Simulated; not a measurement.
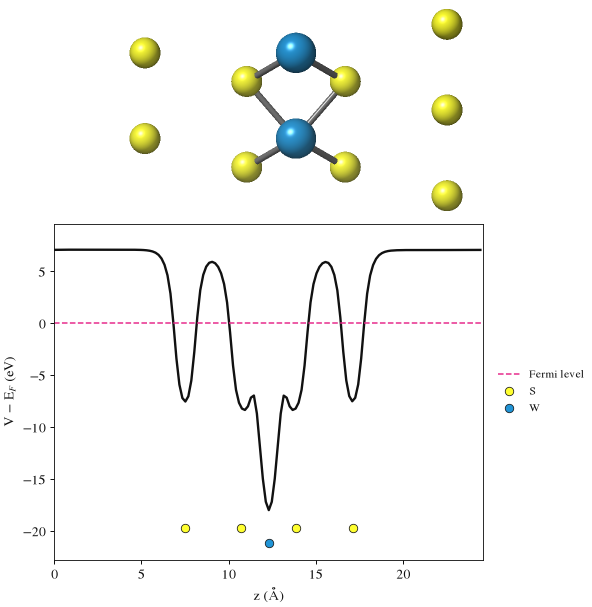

Plane-averaged electrostatic potential energy of an electron across the slab; circles at the bottom mark the heights of the atoms. The structure is drawn too. System: a (001) slab cut from WS₂ (R3m), of composition WS₄ (not the bulk's), ended by S planes, 5 atoms in the cell. Method: DFT PBEsol, scalar-relativistic, plane waves, PAW, no spin polarisation, 9×9×1 k mesh, 300 eV cutoff, Gaussian smearing of 0.05 eV.

The work function is 7.06 eV on the top face and 7.09 eV on the bottom face. The two vacuum levels nearly agree, so the slab has next to no dipole along its normal. The outermost atoms are 9.6 Å apart, which leaves 15.0 Å of vacuum in a cell 24.6 Å high.

Spin-orbit coupling is left out, which matters for W.

A run of the PBEsol single point behind this (5 atoms in its input) took 3.8 s of wall time on one thread of Arm Neoverse V2, with a peak memory of 0.31 GiB. The host was shared with other jobs. The program was a development build.
